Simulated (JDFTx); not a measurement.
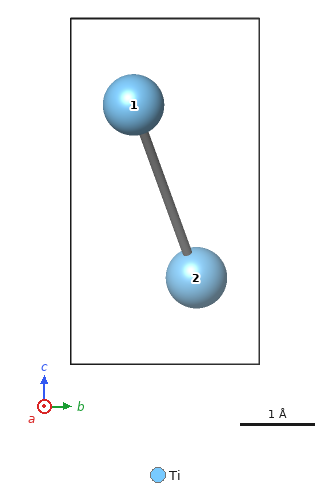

The starting structure (ball-and-stick view of the cell of the calculation, along the a axis; atoms are numbered from 1 in the order of the input). An atom can appear more than once, as a periodic image.

Run report: Ti, geometry relaxation (part 1 of 2)

System: Ti (2 atoms in the cell).
Method: Kohn-Sham DFT of a periodic cell, PBE, PseudoDojo-SR-PBE-0.5-stringent, no spin polarisation (JDFTx 1.7.0 (patched build)).

The structure derives from an entry of the Crystallography Open Database.

**Input**
```
lattice \
    5.5746920676    -2.7873460338     0.0000000000 \
    0.0000000000     4.8278249489     0.0000000000 \
    0.0000000000     0.0000000000     8.8439182632
coords-type Cartesian
ion Ti     2.7873460341     1.6092749828     6.6329386974 1
ion Ti    -0.0000000003     3.2185499661     2.2109795658 1

ion-species pseudo/Ti.upf
elec-cutoff 42 336
elec-ex-corr gga-PBE
kpoint-folding 5 5 3
elec-smearing Fermi 0.0018374661
elec-n-bands 18
electronic-SCF nIterations 100 energyDiffThreshold 1e-09
electronic-minimize nIterations 30 energyDiffThreshold 1e-7
forces-output-coords Cartesian
lattice-minimize nIterations 40 energyDiffThreshold 1e-6

dump-name run.$VAR
dump End Ecomponents EigStats BandEigs Kpoints Forces Stress ElecDensity Dtot KEdensity
```

Machine: 1 thread of AMD EPYC (Zen 5), 32 GiB of memory available, shared host.

Run as:
```bash
jdftx -c 1 -i Ti.in -o Ti.out
```

**What the program printed**
```
*************** JDFTx 1.7.0 (patched build) ***************

Input parsed successfully to the following command list (including defaults):
[... the input with its defaults ...]

---------- Setting up symmetries ----------

Found 24 point-group symmetries of the bravais lattice
Found 24 space-group symmetries with basis
Applied RMS atom displacement 3.43188e-10 bohrs to make symmetries exact.

---------- Initializing the Grid ----------
R =
[      5.57469     -2.78735            0  ]
[            0      4.82782            0  ]
[            0            0      8.84392  ]
unit cell volume = 238.022
G =
[    1.12709   0.650726         -0  ]
[          0    1.30145          0  ]
[          0         -0   0.710453  ]
Minimum fftbox size, Smin = [  48  48  76  ]
Chosen fftbox size, S = [  48  48  80  ]

---------- Initializing tighter grid for wavefunction operations ----------
R =
[      5.57469     -2.78735            0  ]
[            0      4.82782            0  ]
[            0            0      8.84392  ]
unit cell volume = 238.022
G =
[    1.12709   0.650726         -0  ]
[          0    1.30145          0  ]
[          0         -0   0.710453  ]
Minimum fftbox size, Smin = [  36  36  52  ]
Chosen fftbox size, S = [  36  36  54  ]

---------- Exchange Correlation functional ----------
Initalized PBE GGA exchange.
Initalized PBE GGA correlation.

---------- Setting up pseudopotentials ----------
Width of ionic core gaussian charges (only for fluid interactions / plotting) set to 0

Reading pseudopotential file 'pseudo/Ti.upf':
  'Ti' pseudopotential, 'PBE' functional
  Generated using ONCVPSP code by D. R. Hamann
  12 valence electrons, 4 orbitals, 6 projectors, 1001 radial grid points, with lMax = 2
    3S    l: 0   occupation:  2.0   eigenvalue: -2.301740
    3P    l: 1   occupation:  6.0   eigenvalue: -1.428110
    3D    l: 2   occupation:  2.0   eigenvalue: -0.156511
    4S    l: 0   occupation:  2.0   eigenvalue: -0.164159
  Core radius for overlap checks: 1.61 bohrs.

Initialized 1 species with 2 total atoms.

Folded 1 k-points by 5x5x3 to 75 k-points.

---------- Setting up k-points, bands, fillings ----------
Reduced to 10 k-points under symmetry.
Computing the number of bands and number of electrons
Calculating initial fillings.
nElectrons:  24.000000   nBands: 18   nStates: 10

----- Setting up reduced wavefunction bases (one per k-point) -----
average nbasis = 3096.307 , ideal nbasis = 3094.461

---------- Setting up ewald sum ----------
Optimum gaussian width for ewald sums = 2.202643 bohr.
Real space sum over 1521 unit cells with max indices [  6  6  4  ]
Reciprocal space sum over 2057 terms with max indices [  5  5  8  ]

---------- Allocating electronic variables ----------
Initializing wave functions:  linear combination of atomic orbitals
Ti pseudo-atom occupations:   s ( 2 2 )  p ( 6 )  d ( 2 )
	FillingsUpdate:  mu: +0.551422051  nElectrons: 24.000000
LCAOMinimize: Iter:   0  F: -116.5173806189649071  |grad|_K:  1.342e-03  alpha:  1.000e+00
	FillingsUpdate:  mu: +0.542560879  nElectrons: 24.000000
LCAOMinimize: Iter:   1  F: -116.5201633750561427  |grad|_K:  2.774e-05  alpha:  7.199e-01  linmin: -7.063e-02  cgtest:  6.090e-01
LCAOMinimize: Encountered beta<0, resetting CG.
	FillingsUpdate:  mu: +0.542430742  nElectrons: 24.000000
LCAOMinimize: Iter:   2  F: -116.5201646303076899  |grad|_K:  4.078e-06  alpha:  7.399e-01  linmin: -2.806e-03  cgtest:  1.228e-02
	FillingsUpdate:  mu: +0.542429755  nElectrons: 24.000000
LCAOMinimize: Iter:   3  F: -116.5201646612483017  |grad|_K:  5.481e-07  alpha:  8.423e-01  linmin:  7.124e-04  cgtest: -1.551e-02
	FillingsUpdate:  mu: +0.542432264  nElectrons: 24.000000
LCAOMinimize: Iter:   4  F: -116.5201646617510107  |grad|_K:  3.351e-08  alpha:  7.577e-01  linmin: -4.678e-03  cgtest:  2.527e-02
LCAOMinimize: Converged (|Delta F|<1.000000e-06 for 2 iters).

--------- Lattice Minimization ---------

-------- Electronic minimization -----------
Will mix electronic density at each iteration.
	FillingsUpdate:  mu: +0.542432264  nElectrons: 24.000000
	FillingsUpdate:  mu: +0.522888126  nElectrons: 24.000000
SCF: Cycle:  0   F: -116.591058858157766   dF: -7.089e-02   |Residual|: 1.911e-01   |deigs|: 1.499e-02
	FillingsUpdate:  mu: +0.495545794  nElectrons: 24.000000
SCF: Cycle:  1   F: -116.620242009756069   dF: -2.918e-02   |Residual|: 6.960e-02   |deigs|: 4.486e-02
	FillingsUpdate:  mu: +0.479334486  nElectrons: 24.000000
SCF: Cycle:  2   F: -116.626781761022357   dF: -6.540e-03   |Residual|: 3.250e-02   |deigs|: 2.518e-02
	FillingsUpdate:  mu: +0.488912718  nElectrons: 24.000000
SCF: Cycle:  3   F: -116.626689201281053   dF: +9.256e-05   |Residual|: 2.770e-02   |deigs|: 1.560e-02
	FillingsUpdate:  mu: +0.483995253  nElectrons: 24.000000
SCF: Cycle:  4   F: -116.627400795309043   dF: -7.116e-04   |Residual|: 5.214e-03   |deigs|: 7.669e-03
	FillingsUpdate:  mu: +0.483290096  nElectrons: 24.000000
SCF: Cycle:  5   F: -116.627466310277981   dF: -6.551e-05   |Residual|: 6.263e-04   |deigs|: 1.133e-03
	FillingsUpdate:  mu: +0.483402347  nElectrons: 24.000000
SCF: Cycle:  6   F: -116.627475210421096   dF: -8.900e-06   |Residual|: 6.148e-04   |deigs|: 1.739e-04
	FillingsUpdate:  mu: +0.483534949  nElectrons: 24.000000
SCF: Cycle:  7   F: -116.627478091955837   dF: -2.882e-06   |Residual|: 2.939e-04   |deigs|: 2.070e-04
	FillingsUpdate:  mu: +0.483556370  nElectrons: 24.000000
SCF: Cycle:  8   F: -116.627479320338438   dF: -1.228e-06   |Residual|: 3.313e-04   |deigs|: 3.440e-05
	FillingsUpdate:  mu: +0.483628024  nElectrons: 24.000000
SCF: Cycle:  9   F: -116.627480181998322   dF: -8.617e-07   |Residual|: 9.823e-05   |deigs|: 1.111e-04
	FillingsUpdate:  mu: +0.483625938  nElectrons: 24.000000
SCF: Cycle: 10   F: -116.627480564231604   dF: -3.822e-07   |Residual|: 1.732e-04   |deigs|: 3.530e-06
	FillingsUpdate:  mu: +0.483648734  nElectrons: 24.000000
SCF: Cycle: 11   F: -116.627480829078493   dF: -2.648e-07   |Residual|: 9.521e-05   |deigs|: 3.541e-05
	FillingsUpdate:  mu: +0.483673508  nElectrons: 24.000000
SCF: Cycle: 12   F: -116.627480921593190   dF: -9.251e-08   |Residual|: 2.557e-05   |deigs|: 3.830e-05
	FillingsUpdate:  mu: +0.483665637  nElectrons: 24.000000
SCF: Cycle: 13   F: -116.627481018691199   dF: -9.710e-08   |Residual|: 3.831e-05   |deigs|: 1.243e-05
	FillingsUpdate:  mu: +0.483655725  nElectrons: 24.000000
SCF: Cycle: 14   F: -116.627481051966953   dF: -3.328e-08   |Residual|: 9.742e-05   |deigs|: 1.560e-05
	FillingsUpdate:  mu: +0.483656910  nElectrons: 24.000000
SCF: Cycle: 15   F: -116.627481076401523   dF: -2.443e-08   |Residual|: 1.110e-04   |deigs|: 1.811e-06
	FillingsUpdate:  mu: +0.483654390  nElectrons: 24.000000
SCF: Cycle: 16   F: -116.627481086044526   dF: -9.643e-09   |Residual|: 1.306e-04   |deigs|: 4.031e-06
	FillingsUpdate:  mu: +0.483662104  nElectrons: 24.000000
SCF: Cycle: 17   F: -116.627481099277645   dF: -1.323e-08   |Residual|: 9.833e-05   |deigs|: 1.204e-05
	FillingsUpdate:  mu: +0.483661756  nElectrons: 24.000000
SCF: Cycle: 18   F: -116.627481102561873   dF: -3.284e-09   |Residual|: 1.035e-04   |deigs|: 3.179e-07
	FillingsUpdate:  mu: +0.483666134  nElectrons: 24.000000
SCF: Cycle: 19   F: -116.627481109988679   dF: -7.427e-09   |Residual|: 8.201e-05   |deigs|: 6.437e-06
	FillingsUpdate:  mu: +0.483672213  nElectrons: 24.000000
SCF: Cycle: 20   F: -116.627481115529662   dF: -5.541e-09   |Residual|: 5.055e-05   |deigs|: 9.335e-06
	FillingsUpdate:  mu: +0.483674058  nElectrons: 24.000000
SCF: Cycle: 21   F: -116.627481117143901   dF: -1.614e-09   |Residual|: 4.553e-05   |deigs|: 2.220e-06
	FillingsUpdate:  mu: +0.483673062  nElectrons: 24.000000
SCF: Cycle: 22   F: -116.627481118251978   dF: -1.108e-09   |Residual|: 4.606e-05   |deigs|: 1.408e-06
	FillingsUpdate:  mu: +0.483673098  nElectrons: 24.000000
SCF: Cycle: 23   F: -116.627481119058871   dF: -8.069e-10   |Residual|: 4.569e-05   |deigs|: 2.268e-07
	FillingsUpdate:  mu: +0.483665540  nElectrons: 24.000000
SCF: Cycle: 24   F: -116.627481114580917   dF: +4.478e-09   |Residual|: 8.372e-05   |deigs|: 1.151e-05
	FillingsUpdate:  mu: +0.483677064  nElectrons: 24.000000
SCF: Cycle: 25   F: -116.627481120127655   dF: -5.547e-09   |Residual|: 4.294e-05   |deigs|: 1.746e-05
	FillingsUpdate:  mu: +0.483687613  nElectrons: 24.000000
SCF: Cycle: 26   F: -116.627481120903354   dF: -7.757e-10   |Residual|: 3.369e-05   |deigs|: 1.652e-05
	FillingsUpdate:  mu: +0.483682702  nElectrons: 24.000000
SCF: Cycle: 27   F: -116.627481122144559   dF: -1.241e-09   |Residual|: 1.517e-05   |deigs|: 7.454e-06
	FillingsUpdate:  mu: +0.483678447  nElectrons: 24.000000
SCF: Cycle: 28   F: -116.627481122445758   dF: -3.012e-10   |Residual|: 7.754e-06   |deigs|: 6.665e-06
	FillingsUpdate:  mu: +0.483678896  nElectrons: 24.000000
SCF: Cycle: 29   F: -116.627481122588037   dF: -1.423e-10   |Residual|: 5.545e-06   |deigs|: 7.619e-07
SCF: Converged (|Delta E|<1.000000e-09 for 2 iters).

Setting wave functions to eigenvectors of Hamiltonian
# Lattice vectors:
R =
[      5.57469     -2.78735            0  ]
[            0      4.82782            0  ]
[            0            0      8.84392  ]
unit cell volume = 238.022

# Strain tensor in Cartesian coordinates:
[            0            0            0  ]
[            0            0            0  ]
[            0            0            0  ]

# Stress tensor in Cartesian coordinates [Eh/a0^3]:
[  3.62702e-05            0            0  ]
[            0  3.62702e-05            0  ]
[            0            0  9.33212e-05  ]

# Ionic positions in cartesian coordinates:
ion Ti   2.787346033800000   1.609274982966666   6.632938697400000 1
ion Ti   0.000000000000000   3.218549965933333   2.210979565800000 1

# Forces in Cartesian coordinates:
force Ti  -0.000000000000000   0.000000000000000  -0.000000000000000 1
force Ti  -0.000000000000000  -0.000000000000000  -0.000000000000000 1

# Energy components:
   Eewald =      -84.5410389958572495
       EH =       24.4239447286158295
     Eloc =      -89.2745958959898189
      Enl =        1.1663923635967564
      Exc =      -17.4387492336102525
 Exc_core =        2.0835971862815685
       KE =       46.9538302571420587
-------------------------------------
     Etot =     -116.6266195898210896
       TS =        0.0008615327669510
-------------------------------------
        F =     -116.6274811225880370

LatticeMinimize: Iter:   0  F: -116.627481122588037  |grad|_K:  4.090e-03

#--- Lowdin population analysis ---
# oxidation-state Ti +0.130 +0.130

-------- Electronic minimization -----------
Will mix electronic density at each iteration.
	FillingsUpdate:  mu: +0.483678896  nElectrons: 24.000000
	FillingsUpdate:  mu: +0.484217890  nElectrons: 24.000000
SCF: Cycle:  0   F: -116.627497233168313   dF: -1.568e-06   |Residual|: 1.284e-04   |deigs|: 1.415e-07
	FillingsUpdate:  mu: +0.484230109  nElectrons: 24.000000
SCF: Cycle:  1   F: -116.627497296751329   dF: -6.358e-08   |Residual|: 6.623e-05   |deigs|: 1.805e-05
	FillingsUpdate:  mu: +0.484243375  nElectrons: 24.000000
SCF: Cycle:  2   F: -116.627497315737443   dF: -1.899e-08   |Residual|: 2.374e-05   |deigs|: 1.997e-05
	FillingsUpdate:  mu: +0.484246794  nElectrons: 24.000000
SCF: Cycle:  3   F: -116.627497322749136   dF: -7.012e-09   |Residual|: 1.350e-05   |deigs|: 4.986e-06
	FillingsUpdate:  mu: +0.484250573  nElectrons: 24.000000
SCF: Cycle:  4   F: -116.627497326437052   dF: -3.688e-09   |Residual|: 2.225e-06   |deigs|: 5.700e-06
	FillingsUpdate:  mu: +0.484250743  nElectrons: 24.000000
SCF: Cycle:  5   F: -116.627497328142113   dF: -1.705e-09   |Residual|: 4.479e-06   |deigs|: 2.660e-07
	FillingsUpdate:  mu: +0.484251702  nElectrons: 24.000000
SCF: Cycle:  6   F: -116.627497329096002   dF: -9.539e-10   |Residual|: 2.464e-06   |deigs|: 1.464e-06
	FillingsUpdate:  mu: +0.484251729  nElectrons: 24.000000
SCF: Cycle:  7   F: -116.627497329548291   dF: -4.523e-10   |Residual|: 5.518e-06   |deigs|: 5.017e-08
SCF: Converged (|Delta E|<1.000000e-09 for 2 iters).

Setting wave functions to eigenvectors of Hamiltonian
LatticeMinimize: 	Wolfe criterion not satisfied: alpha: 1  (E-E0)/|gdotd0|: -0.968878  gdotd/gdotd0: 0.942751 (taking cubic step)

-------- Electronic minimization -----------
Will mix electronic density at each iteration.
	FillingsUpdate:  mu: +0.484251729  nElectrons: 24.000000
	FillingsUpdate:  mu: +0.485330533  nElectrons: 24.000000
SCF: Cycle:  0   F: -116.627526553791910   dF: -6.405e-06   |Residual|: 2.685e-04   |deigs|: 5.718e-07
	FillingsUpdate:  mu: +0.485358287  nElectrons: 24.000000
SCF: Cycle:  1   F: -116.627526725974491   dF: -1.722e-07   |Residual|: 1.347e-04   |deigs|: 4.130e-05
	FillingsUpdate:  mu: +0.485387132  nElectrons: 24.000000
SCF: Cycle:  2   F: -116.627526788786952   dF: -6.281e-08   |Residual|: 4.297e-05   |deigs|: 4.344e-05
	FillingsUpdate:  mu: +0.485390082  nElectrons: 24.000000
SCF: Cycle:  3   F: -116.627526821005432   dF: -3.222e-08   |Residual|: 3.318e-05   |deigs|: 4.094e-06
	FillingsUpdate:  mu: +0.485399198  nElectrons: 24.000000
SCF: Cycle:  4   F: -116.627526833462994   dF: -1.246e-08   |Residual|: 4.736e-06   |deigs|: 1.374e-05
	FillingsUpdate:  mu: +0.485398408  nElectrons: 24.000000
SCF: Cycle:  5   F: -116.627526838207999   dF: -4.745e-09   |Residual|: 7.921e-06   |deigs|: 1.197e-06
	FillingsUpdate:  mu: +0.485398811  nElectrons: 24.000000
SCF: Cycle:  6   F: -116.627526840631276   dF: -2.423e-09   |Residual|: 1.105e-05   |deigs|: 6.133e-07
	FillingsUpdate:  mu: +0.485398918  nElectrons: 24.000000
SCF: Cycle:  7   F: -116.627526841798357   dF: -1.167e-09   |Residual|: 1.665e-05   |deigs|: 1.535e-07
	FillingsUpdate:  mu: +0.485399625  nElectrons: 24.000000
SCF: Cycle:  8   F: -116.627526842450180   dF: -6.518e-10   |Residual|: 1.587e-05   |deigs|: 1.071e-06
	FillingsUpdate:  mu: +0.485400063  nElectrons: 24.000000
SCF: Cycle:  9   F: -116.627526842685810   dF: -2.356e-10   |Residual|: 1.757e-05   |deigs|: 6.760e-07
SCF: Converged (|Delta E|<1.000000e-09 for 2 iters).

Setting wave functions to eigenvectors of Hamiltonian
# Lattice vectors:
R =
[      5.57093     -2.78547            0  ]
[            0      4.82457            0  ]
[            0            0      8.82858  ]
unit cell volume = 237.289

# Strain tensor in Cartesian coordinates:
[ -0.000674237            0            0  ]
[            0 -0.000674237            0  ]
[            0            0  -0.00173436  ]

# Stress tensor in Cartesian coordinates [Eh/a0^3]:
[  2.63484e-05            0            0  ]
[            0  2.63484e-05            0  ]
[            0            0  8.08731e-05  ]

# Ionic positions in cartesian coordinates:
ion Ti   2.785466702994035   1.608189950819890   6.621434777348544 1
ion Ti   0.000000000000000   3.216379901639781   2.207144925782848 1

# Forces in Cartesian coordinates:
force Ti   0.000000000000000  -0.000000000000000   0.000000000000000 1
force Ti   0.000000000000000   0.000000000000000   0.000000000000000 1

# Energy components:
   Eewald =      -84.6272697915694181
       EH =       24.3835182406980735
     Eloc =      -89.1522039197971026
      Enl =        1.1662969928591107
      Exc =      -17.4411325583921766
 Exc_core =        2.0835971867292149
       KE =       46.9605256231173058
-------------------------------------
     Etot =     -116.6266682263549939
       TS =        0.0008586163308149
-------------------------------------
        F =     -116.6275268426858105

LatticeMinimize: Iter:   1  F: -116.627526842685810  |grad|_K:  3.409e-03  alpha:  3.000e+00  linmin: -9.975e-01

#--- Lowdin population analysis ---
# oxidation-state Ti +0.129 +0.129

-------- Electronic minimization -----------
Will mix electronic density at each iteration.
	FillingsUpdate:  mu: +0.485400063  nElectrons: 24.000000
	FillingsUpdate:  mu: +0.492122605  nElectrons: 24.000000
SCF: Cycle:  0   F: -116.627622009024861   dF: -2.722e-04   |Residual|: 1.947e-03   |deigs|: 2.411e-05
	FillingsUpdate:  mu: +0.492340885  nElectrons: 24.000000
SCF: Cycle:  1   F: -116.627626263131646   dF: -4.254e-06   |Residual|: 8.944e-04   |deigs|: 3.279e-04
	FillingsUpdate:  mu: +0.492519084  nElectrons: 24.000000
[... 12 further cycles ...]
SCF: Cycle: 14   F: -116.627628997101738   dF: -2.855e-10   |Residual|: 2.236e-05   |deigs|: 7.366e-07
	FillingsUpdate:  mu: +0.492575452  nElectrons: 24.000000
SCF: Cycle: 15   F: -116.627628997527665   dF: -4.259e-10   |Residual|: 1.580e-05   |deigs|: 1.604e-06
SCF: Converged (|Delta E|<1.000000e-09 for 2 iters).

Setting wave functions to eigenvectors of Hamiltonian
# Lattice vectors:
R =
[      5.55718     -2.77859            0  ]
[            0      4.81266            0  ]
[            0            0      8.75971  ]
unit cell volume = 234.277

# Strain tensor in Cartesian coordinates:
[    -0.003142            0            0  ]
[            0    -0.003142            0  ]
[            0            0  -0.00952113  ]
```
